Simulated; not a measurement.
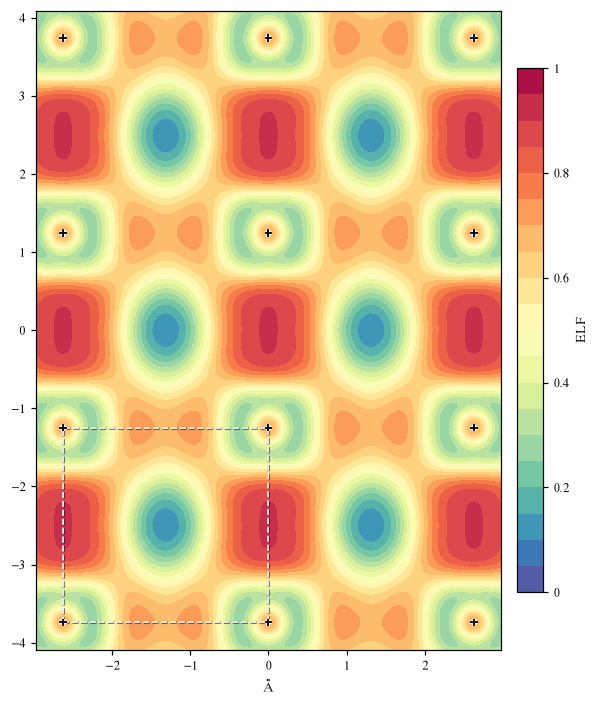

The ELF on a plane through atoms (crosses mark nuclei in the plane).

Method: DFT r2SCAN, scalar-relativistic, plane waves, PAW.

Candidates:
A. InGaP2, a = 4.01 Å, b = 4.01 Å, c = 19.76 Å, α = 90.00°, β = 90.00°, γ = 120.00°. Space group R3m; a cell that goes back to a database of computed crystals (as listed there, or changed since), not necessarily the ambient phase.
B. Si, a = 2.63 Å, b = 2.63 Å, c = 2.49 Å, α = 90.00°, β = 90.00°, γ = 120.00°. Space group P6/mmm; a cell that goes back to a database of computed crystals (as listed there, or changed since), not necessarily the ambient phase.
C. BaTiO3, a = 3.96 Å, b = 5.72 Å, c = 5.75 Å, α = 90.00°, β = 90.00°, γ = 90.00°. Space group Amm2; computed without spin polarisation.

Q: Which system is this?

A: Candidate B: Si on the (010) plane of the conventional cell, which holds Si. Si–Si (2.49 Å): the ELF peaks at about 0.90 between the atoms.

Time and hardware: of two of the runs behind this (r2SCAN cell relaxation), the shorter took 23 s of wall time and the longer 7.1 min, on one thread of Arm Neoverse V2 or Intel Xeon Platinum 8259CL (Skylake/Cascade Lake). The hosts were shared, so the times are rough. The program was a development build.
